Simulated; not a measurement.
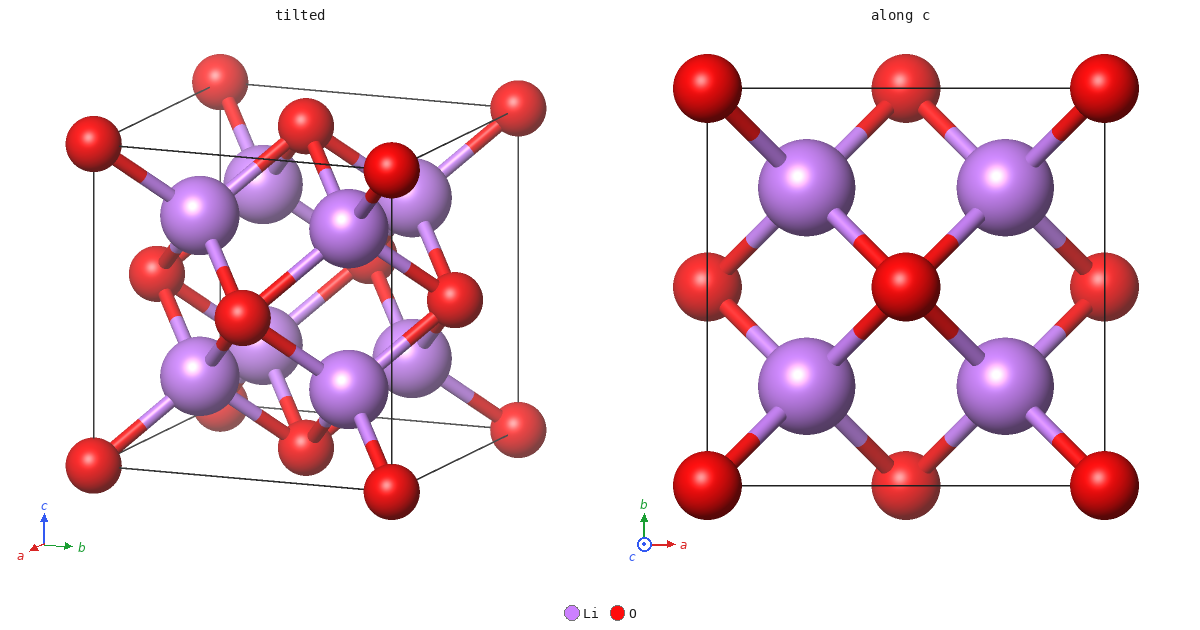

Structure drawing (ball-and-stick), viewed slightly off an axis and along the c axis. The box is the drawn cell (a repeat of the simulation cell); atoms on or close to its faces, edges and corners are drawn wherever they repeat.

Li$_{2}$O, a = 4.516 Å, b = 4.516 Å, c = 4.585 Å, α = 90.00°, β = 90.00°, γ = 90.00°. Strictly the space group is I4/mmm (No. 139, within 0.01 Å). It is a distorted form of a face-centred cubic structure, space group Fm-3m (No. 225) within 0.25 Å: antifluorite. The cell started as a structure based on an entry of the Crystallography Open Database. The cell was then strained or its atoms displaced on purpose. An electronic-structure calculation with the program was run on it.

This one geometry was computed with an electronic-structure code (DFT, plane waves, PAW) at three levels of theory: PBE, HSE06 and r2SCAN. It was relaxed with r2SCAN and then strained.

Which level gives the highest pressure at this volume, and what does that say about its equilibrium volume?

Highest: PBE (5.1 GPa), which points to the largest equilibrium volume. Lowest, with the smallest volume: HSE06 (1.7 GPa) and r2SCAN (2.1 GPa). Levels within 0.5 GPa of each other can't be told apart.

How does the band gap change with the level of theory?

PBE: a gap of 5.06 eV, indirect; r2SCAN: a gap of 5.78 eV, indirect; HSE06: a gap of 6.67 eV, indirect.

Collect the results in a table.

| level | cutoff (eV) | k-mesh of the run's cell | gap (eV) | pressure (GPa) |
| --- | --- | --- | --- | --- |
| PBE | 420 | 10×10×10 | 5.06 | 5.1 |
| HSE06 | 420 | 6×6×6 | 6.67 | 1.7 |
| r2SCAN | 500 | 10×10×10 | 5.78 | 2.1 |

Gaps are taken on the k-mesh, the band path or extra points of each run.

Wall times with 3 atoms in the input: PBE single point, 0.97 s; r2SCAN single point, 1.9 s; HSE06 single point, 17 s. They ran on 4 threads of Arm Neoverse N1. Launch command: `dft run input.yaml --threads 4 --pin off --max-ram 3686MiB --backend cpu --events-out ev --progress --plain --runs-dir out`. This isn't a like-for-like benchmark. The hosts were shared with other jobs. The program was a development build.
